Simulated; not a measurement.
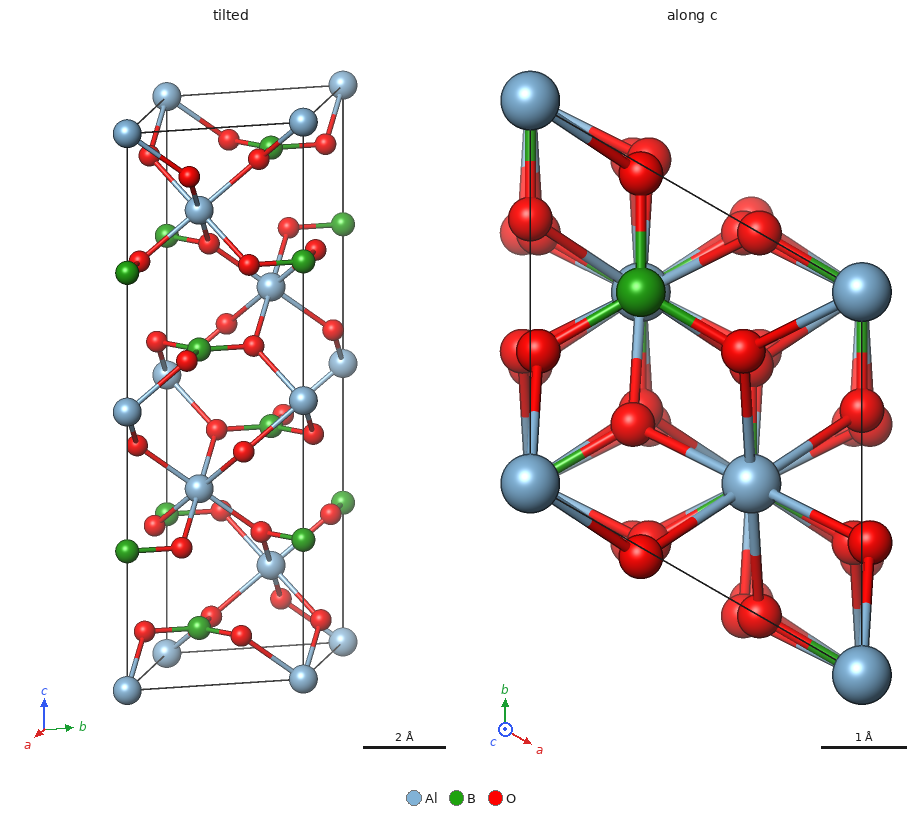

View slightly off an axis and along the c axis, drawn as a ball-and-stick model. The wireframe shows the conventional unit cell. Cell: a = 4.52 Å, b = 4.52 Å, c = 13.92 Å, α = 90.00°, β = 90.00°, γ = 120.00°.

Note that this is a structure as deposited in the Crystallography Open Database, scaled to 103.9 % of the listed volume, and that it hasn't been relaxed. It went into a calculation with the program.

> What structure is drawn here?

Composition: AlBO$_{3}$. The symmetry is that of R-3c (No. 167), on a rhombohedral (trigonal R) lattice. Cell content 6 Al, 6 B, 18 O; Z = 6. Al is linked to six O in an octahedral arrangement at about 1.9 Å. B bonds to three O in a trigonal planar arrangement at about 1.4 Å. The coordination shell of O holds two Al and one B in a distorted trigonal planar arrangement (about 1.9 Å to Al, 1.4 Å to B). The bonds build a three-dimensional framework.

Run with DFT, PAW plane waves, PBE and these settings: an energy cutoff of 420 eV, k-points about 0.24 Å⁻¹ apart, Fermi-Dirac smearing of 0.1 eV, no spin polarisation.

> Is it conducting or gapped at this level?

An insulator at this level, with a gap of 5.80 eV on the k-mesh.

> How are the electrons shared out in a Bader analysis?

Al +2.56 e; B +2.35 e; O -1.64 e.

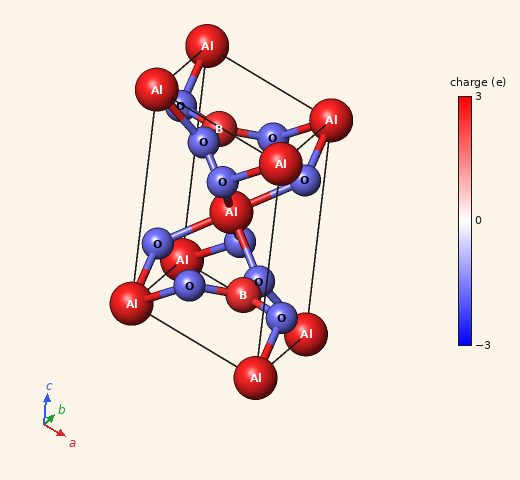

The atoms coloured by those charges. The run's cell of 10 atoms is drawn, so axes and origin can differ from the first picture.

> Is this the optimised geometry for these settings?

No. The largest force is 0.43 eV/Å, on O. The pressure is -2.9 GPa, so the cell would contract. The stress isn't hydrostatic: its largest component is 4.2 GPa in size.

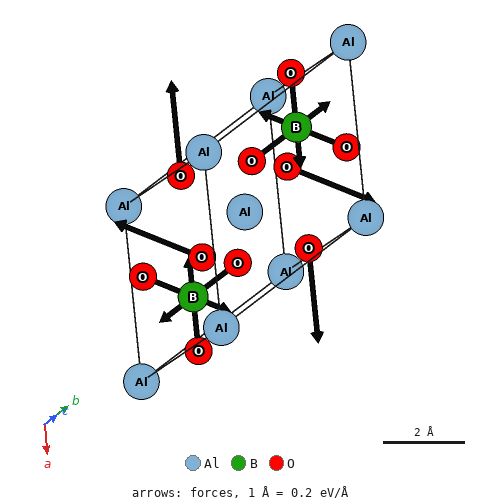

The forces as arrows. The run's cell of 10 atoms is drawn, so axes and origin can differ from the first picture.

Time and hardware: the run behind this (10 atoms in its input) needed 77 s (wall time) on one thread (processor not recorded). The program was a development build.
